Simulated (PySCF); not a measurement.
## CH5N: G0W0 calculation

CH5N (7 atoms in the cell), computed with Kohn-Sham DFT of a periodic cell in Gaussian orbitals, PBE0, cc-pvdz (all-electron), G0W0, no spin polarisation (PySCF 2.14.0).

It belongs to a series of runs on one base structure; here: atoms moved at random by about 0.05 A.

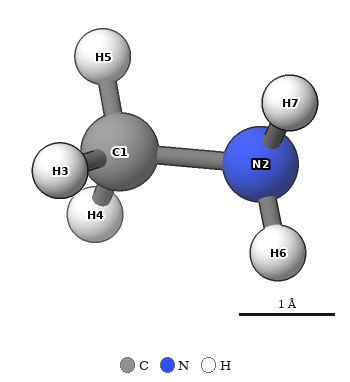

*The input geometry (ball-and-stick view of the molecule without its box, seen at a tilt; atoms are numbered from 1 in the order of the input).*

Bond lengths as drawn: C–H 1.04 to 1.14 Å, C–N 1.49 Å and H–N 0.99 to 1.05 Å.

The input
```python
import json
import numpy as np
from pyscf.pbc import gto, scf, dft, df

cell = gto.Cell()
cell.basis = 'cc-pvdz'
cell.fromfile('H5CN.xyz')
cell.exp_to_discard = 0
cell.precision = 1e-08
cell.max_memory = 2520  # MB
cell.verbose = 4
cell.build()

res = {}
kpts = cell.make_kpts([1, 1, 1])
mf = dft.KRKS(cell, kpts, xc='pbe0', exxdiv='ewald')
mf = mf.density_fit()
mf.with_df._cderi = 'cderi.h5'  # three-centre integrals saved by an earlier run on this cell, basis and mesh
mf.conv_tol = 1e-08
mf.max_cycle = 60

mf.kernel()
res.update(converged=bool(mf.converged), e_tot=mf.e_tot, nelec=cell.nelectron, nao=cell.nao, mesh=list(map(int, cell.mesh)), a=cell.lattice_vectors().tolist(), coords=cell.atom_coords().tolist(),
           mo_energy=[np.real(x).tolist() for x in mf.mo_energy], mo_occ=[np.real(x).tolist() for x in mf.mo_occ])
import h5py
print('fit functions by k pair:', sorted({v['0'].shape[0] for v in h5py.File(mf.with_df._cderi)['j3c'].values()}))
res.update(kpts=cell.get_scaled_kpts(kpts).tolist())
res['parts'] = {k: float(np.real(v)) for k, v in mf.scf_summary.items() if np.isscalar(v)}
json.dump(res, open('results.json', 'w'))
if not mf.converged:
    raise SystemExit('SCF not converged')

print('levels (eV)')
for i, kp in enumerate(res['kpts'][:40]):
    print('k %7.4f %7.4f %7.4f  ' % tuple(kp), ' '.join('%.3f' % (x * 27.211386) for x in res['mo_energy'][i][:14]))

# Mulliken populations
dm, s = np.asarray(mf.make_rdm1()), np.asarray(mf.get_ovlp())
sites = cell.aoslice_by_atom()[:, 2:]
tot = np.einsum('kij,kji->i', dm, s).real / len(kpts)
res['mulliken'] = [cell.atom_charge(i) - tot[a0:a1].sum() for i, (a0, a1) in enumerate(sites)]
print('Mulliken charges', np.round(res['mulliken'], 5))

from pyscf.pbc.gw.krgw_ac import KRGWAC
gw = KRGWAC(mf, frozen=2)
gw.fc = True
orbs = list(range(6, 12))
gw.kernel(orbs=orbs)
res['orbs'] = orbs
res['qp'] = np.asarray(gw.mo_energy).real.tolist()
res['done'] = True
json.dump(res, open('results.json', 'w'))
```

File H5CN.xyz
```
7
Lattice="12.0000000000 0.0000000000 0.0000000000 0.0000000000 11.0000000000 0.0000000000 0.0000000000 0.0000000000 12.0000000000" Properties=species:S:1:pos:R:3 pbc="T T T"
C      5.3647800000      5.3299950000      5.8393200000
N      6.6906480000      5.8684780000      6.2641560000
H      4.8011160000      4.6849330000      6.5969160000
H      5.5690080000      4.8077700000      4.8701040000
H      4.7486640000      6.1596920000      5.6945040000
H      7.2688320000      5.0887650000      6.4717440000
H      6.5474520000      6.4194790000      7.1453040000
```

Hardware: 2 threads of Intel Xeon @ 2.70GHz, 189 GiB of memory available, shared host.

Launch command:
```bash
OMP_NUM_THREADS=2 python -u run.py > log
```

What the program printed
```
Discarded 0 diffused primitive functions, 0 contracted functions

******** <class 'pyscf.pbc.dft.krks.KRKS'> ********
method = KRKS
initial guess = minao
damping factor = 0
level_shift factor = 0
DIIS = <class 'pyscf.scf.diis.CDIIS'>
diis_start_cycle = 1
diis_space = 8
diis_damp = 0
SCF conv_tol = 1e-08
SCF conv_tol_grad = None
SCF max_cycles = 60
direct_scf = True
direct_scf_tol = 1e-13

******** PBC SCF flags ********
N kpts = 1
Exchange divergence treatment (exxdiv) = ewald
    madelung (= occupied orbital energy shift) = 0.1284725335167638
    Total energy shift due to Ewald probe charge = -1/2 * Nelec*madelung = -1.15625280165
DF object = <pyscf.pbc.df.df.GDF object>
XC functionals = pbe0
small_rho_cutoff = 0
radial grids:
    Treutler-Ahlrichs [JCP 102, 346 (1995); DOI:10.1063/1.469408] (M4) radial grids

becke partition: Becke, JCP 88, 2547 (1988); DOI:10.1063/1.454033
pruning grids: <function nwchem_prune>
grids dens level: 3
symmetrized grids: False
atomic radii adjust function: <function treutler_atomic_radii_adjust>
Set gradient conv threshold to 0.0001

******** <class 'pyscf.pbc.df.rsdf_builder._RSNucBuilder'> ********
mesh = [43 39 43] (72111 PWs)
ke_cutoff = 16.491259992236976
omega = 0.5109509378179604
exclude_d_aux = False
exclude_dd_block = True
j2c_eig_always = False
has_long_range = True
tot grids = 77060
cell vol = 10689.3618  sum(weights) = 10885.8889
nelec by numeric integration = 17.994181922989824
init E= -95.6698070920083
  HOMO = -0.29026539911  LUMO = 0.0323693374199  gap/eV = 8.77934
nelec by numeric integration = 18.000006183099185
cycle= 1 E= -95.709649385601  delta_E= -0.0398  |g|= 0.319  |ddm|= 2.14
  HOMO = -0.163716250515  LUMO = 0.0927656707346  gap/eV = 6.97923
nelec by numeric integration = 18.00000763471231
cycle= 2 E= -95.7022647969013  delta_E= 0.00738  |g|= 0.376  |ddm|= 0.562
  HOMO = -0.237959160641  LUMO = 0.0768673515379  gap/eV = 8.56687
nelec by numeric integration = 18.000006712780312
cycle= 3 E= -95.7342106649315  delta_E= -0.0319  |g|= 0.0295  |ddm|=  0.3
  HOMO = -0.236284233314  LUMO = 0.0775982342311  gap/eV = 8.54118
nelec by numeric integration = 18.000006772906872
cycle= 4 E= -95.7343774732765  delta_E= -0.000167  |g|= 0.0111  |ddm|= 0.0252
  HOMO = -0.23683308619  LUMO = 0.0778275058821  gap/eV = 8.56235
nelec by numeric integration = 18.000006750091586
cycle= 5 E= -95.7344050122034  delta_E= -2.75e-05  |g|= 0.00279  |ddm|= 0.00936
  HOMO = -0.236957546777  LUMO = 0.0776748056927  gap/eV = 8.56158
nelec by numeric integration = 18.000006752614624
cycle= 6 E= -95.7344068909766  delta_E= -1.88e-06  |g|= 0.000175  |ddm|= 0.00201
  HOMO = -0.236960013889  LUMO = 0.0776760589076  gap/eV = 8.56168
nelec by numeric integration = 18.000006752326712
cycle= 7 E= -95.7344069001359  delta_E= -9.16e-09  |g|= 2.78e-05  |ddm|= 0.000197
  HOMO = -0.236961827805  LUMO = 0.0776746850217  gap/eV = 8.56170
```

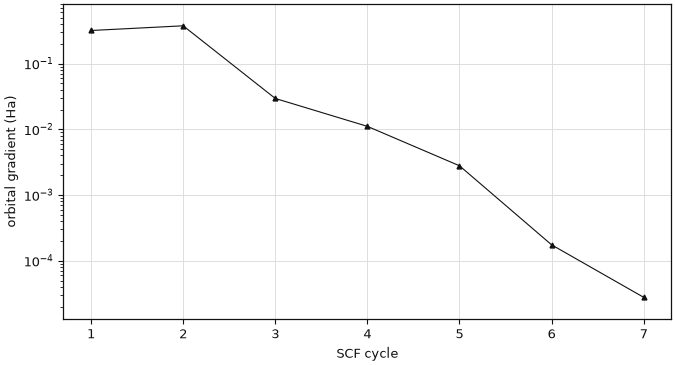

*Convergence of the self-consistent field: orbital gradient against the SCF cycle.*

The residual falls almost steadily, with no more than small rises.

```
nelec by numeric integration = 18.000006752219107
Extra cycle  E= -95.7344069003828  delta_E= -2.47e-10  |g|= 1.27e-05  |ddm|= 4.98e-05
converged SCF energy = -95.7344069003828
fit functions by k pair: [255]
levels (eV)
k  0.0000  0.0000  0.0000   -390.785 -278.629 -23.963 -18.071 -13.367 -11.745 -10.544 -10.116 -6.448 2.114 3.309 3.878 4.233 4.852
Mulliken charges [-0.05118 -0.25593  0.02863  0.05803  0.0409   0.0854   0.09414]

******** <class 'pyscf.pbc.gw.krgw_ac.KRGWAC'> ********
method = KRGWAC
GW nocc = 7, nvir = 44, nkpts = 1
frozen orbitals = 2
orbital list = [6, 7, 8, 9, 10, 11]
off-diagonal self-energy = False
GW density matrix = False
density-fitting for exchange = False
outcore for self-energy= False
finite size corrections = True
grids for finite size corrections = False
broadening parameter = 5.000e-03
number of grids = 100
analytic continuation method = pade
imaginary frequency cutoff = 5.0
Pade points = 18
Pade step ratio = 0.667
use perturbative linearized QP eqn = False
QPE max iter = 100
QPE tolerance = 1.0e-06

WARN: GW QP energies may not be sorted from min to max
```

Key numbers

```tsv
quantity	value
outcome	converged
electrons in bands	18
free energy	−2605.0659 eV
total energy	−2605.0659 eV
quasiparticle gap	13.02 eV
Fermi energy of the self-consistent step	−6.448 eV
gap on the k-point mesh	8.56 eV
wall time	15 s (CPU time 25 s)
peak memory	1.7 GiB
```

Remarks

Notes on the run: GW QP energies may not be sorted from min to max. Points of doubt noted for this run: small mesh and basis.
